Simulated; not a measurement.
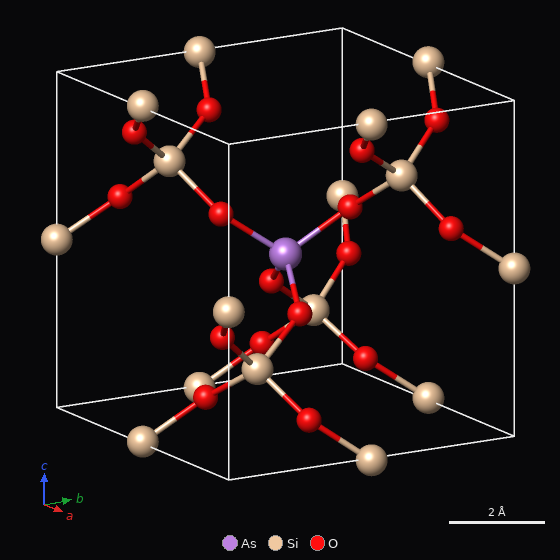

Ball-and-stick representation of a periodic structure, projected from a general direction. Lines trace the edges of the supercell. The host is SiO2, in a cell of 24 sites, and the cell carries a charge of +1.

Q: Where does the cell differ from the host, and how?

A: Arsenic on a silicon site (a substitutional impurity). It is bonded to four O in a tetrahedral arrangement at about 1.7 Å.

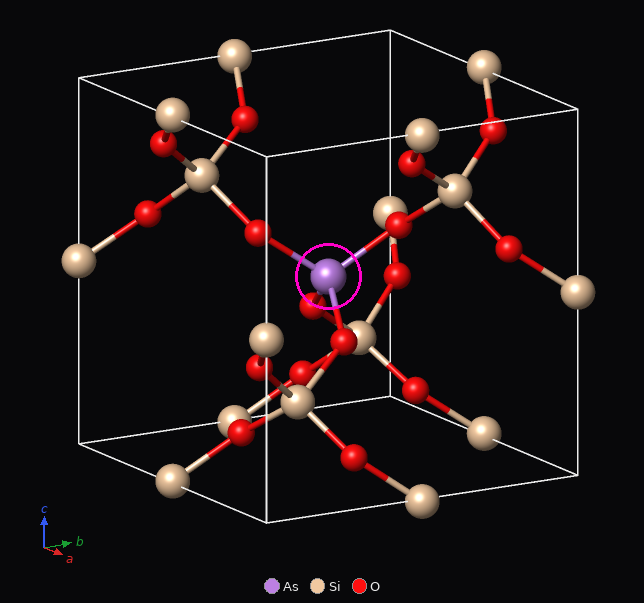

The same cell with a ring at the defect's site.

The atoms were relaxed in the host's cell with DFT PBEsol, scalar-relativistic, plane waves, PAW.

Timing: the PBEsol relaxation behind this (24 atoms in its input) took 6.7 s of wall time on 8 threads of Arm Neoverse V2, with a peak memory of 0.54 GiB. The machine was shared, so the time is rough. The program was a development build.
